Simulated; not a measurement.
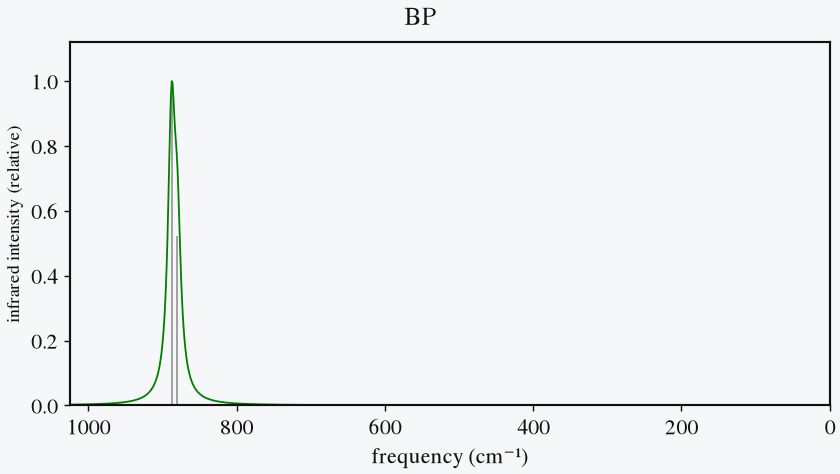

Plotted: infrared spectrum of the zone-centre phonons for BP, space group P6_3mc (No. 186). Lines are broadened by Lorentzians of 12 cm⁻¹ full width; the spectrum is scaled to its strongest line. These are zero-field (TO) frequencies; inactive modes don't show.

Starting cell:
```cif
data_structure
_symmetry_space_group_name_H-M 'P 1'
_symmetry_Int_Tables_number 1
_cell_length_a 3.0829
_cell_length_b 3.0829
_cell_length_c 5.1199
_cell_angle_alpha 90.000
_cell_angle_beta 90.000
_cell_angle_gamma 120.000
_cell_volume 42.14
loop_
_atom_site_label
_atom_site_type_symbol
_atom_site_fract_x
_atom_site_fract_y
_atom_site_fract_z
_atom_site_occupancy
B1 B 0.66667 0.33333 0.50076 1
B2 B 0.33333 0.66667 0.00076 1
P1 P 0.66667 0.33333 0.87424 1
P2 P 0.33333 0.66667 0.37424 1
```

Method: infrared-active and silent optical phonons at the zone centre of an insulator with atoms at rest in the given cell, intensity summed over the level, zero macroscopic field, imaginary frequencies are negative, field response on a mesh refined by the program; PAW. Level: PBE, no spin polarisation.

| setting | value |
| --- | --- |
| wave cutoff | 420 eV |
| k mesh | 12×12×8 |
| occupations | fixed |
| pressure | 22 GPa |

Q: Which are the strongest infrared lines?

A: The strongest infrared line is at 887.7 cm⁻¹, followed by 879.9 (52 % of it).

Limits of the calculation: a crossing between the sampled k points may be missed; gap may have closed between mesh points.

Cost: the PBE phonon run behind this took 71 s of wall time on one thread of AMD EPYC 9R45 (Zen 5), with a peak memory of 1 GiB. Launch command: `dft run input.yaml --threads 1 --pin off --max-ram 3072MiB --backend cpu --events-out ev --progress --plain --runs-dir out`. The host was shared, and the program was a development build.
